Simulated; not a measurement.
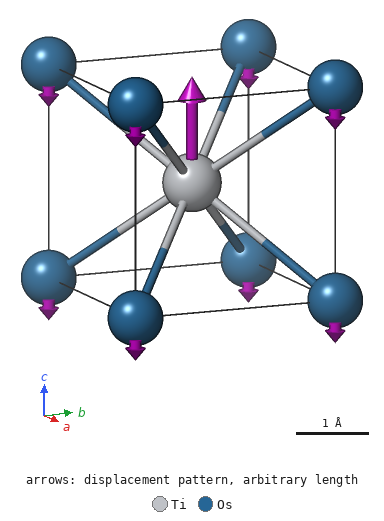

One vibrational mode of a crystal of TiOs at the zone centre. The purple arrows are the displacements of the atoms (eigenvector over the root of the mass), of arbitrary overall length and sign. A ball-and-stick model of the cell of the calculation, seen slightly off an axis.

Level of theory: DFT LDA, scalar-relativistic, plane waves, PAW.

Input file:
```yaml
crystal:
  lattice:
    - [3.0397729287, 0.0, 0.0]
    - [0.0, 3.0397729287, 0.0]
    - [0.0, 0.0, 3.0397729287]
  atoms:
    - { symbol: Ti, position: [0.5, 0.5, 0.5] }
    - { symbol: Os, position: [0.0, 0.0, 0.0] }
basis:
  ecutwfc: 420
kpoints:
  mp_grid: { grid: [14, 14, 14] }
hamiltonian:
  xc: lda
scf:
  occupations: { method: fermi_dirac, width: 0.15 }
output:
  eigenvalues: true
phonons:
  method: dfpt
  eigenvectors: true
```

Launched with:
```bash
dft run input.yaml --threads 1 --pin off --max-ram 3072MiB --backend cpu --events-out ev --progress --plain --runs-dir out
```

The frequencies depend somewhat on the k-mesh and the smearing.

Question: Describe the mode and give its frequency.

Answer: This is the T₁u mode (triply degenerate; one member of the set is drawn) at 236 cm⁻¹, the only optical level, infrared-active by symmetry. The Ti sublattice moves against the Os sublattice, along c; the kinetic energy is shared as Ti 80 %, Os 20 %. The crystal is a metal, so free carriers screen the infrared response.

Cost: a run of the LDA phonon calculation behind this took 42 s (wall time) on one thread of Arm Neoverse V2, with a peak memory of 0.73 GiB. The host was shared with other jobs. The program was a development build.
